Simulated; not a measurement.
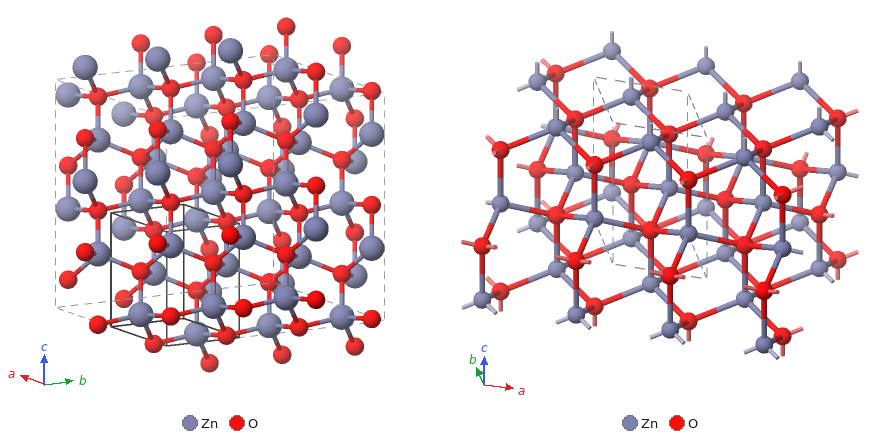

Left: the structure. Right: its underlying net. Nodes are coloured by element. Edges to nodes outside the piece are drawn as stubs.

The compound is ZnO (space group P6_3mc, No. 186), taken as the geometry relaxed with DFT PBEsol, scalar-relativistic, plane waves, PAW.

Bonds are taken as O–Zn below 2.2 Å. Simplification: prune 0- and 1-connected atoms, fold 2-connected ones into links.

The result is a uninodal 4-connected, three-periodic net: Zn and O are 4-connected nodes. It is the lon net, known from lonsdaleite, wurtzite and tridymite. It is a single net, without interpenetration.

| node | links | point symbol | coordination sequence |
| --- | --- | --- | --- |
| Zn and O | 4 | 6⁶ | 4 12 25 44 67 96 130 170 214 264 |

A run of the PBEsol cell relaxation behind this (4 atoms in its input) needed 19 s (wall time) on 2 threads of Intel Xeon Platinum 8581C (Emerald Rapids), with a peak memory of 0.45 GiB. The host was shared with other jobs. The program was a development build.
